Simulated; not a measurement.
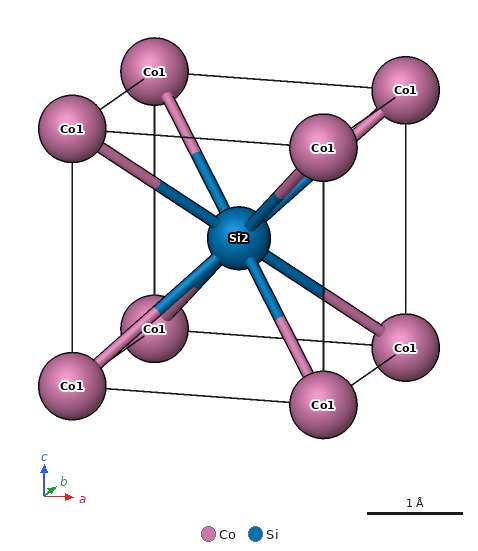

Reference structure: solid CoSi (set up in Pm-3m). Style: ball-and-stick. Shown: the cell of the calculation, slightly off an axis.

All numbers below come from DFT, r2SCAN, PAW with the program's default frozen-core files, scalar-relativistic. Settings: plane-wave cutoff 500 eV; k-point mesh 12 × 12 × 12; occupations fermi dirac; smearing width 0.03 eV; collinear spin.

The variant: All lengths are scaled by −1.0 % (volume −3.0 %), the atoms keeping their fractional coordinates. No relaxation follows.

What is the effect?

Energy change: −1.4 meV per atom. The pressure goes from −3.9 to 2.4 GPa. All forces vanish by symmetry. The absolute magnetisation per cell goes from 1.07 to 1.04 μB (net moment 0.92 and 0.91 μB). Some distances before and after: Co–Si 2.409 → 2.384 Å. The space group stays Pm-3m (No. 221).

Cost: of two timed runs behind this (inputs of 2 atoms), the shorter needed 18 s of wall time and the longer 46 s, on one thread (processor not recorded). The program was a development build.
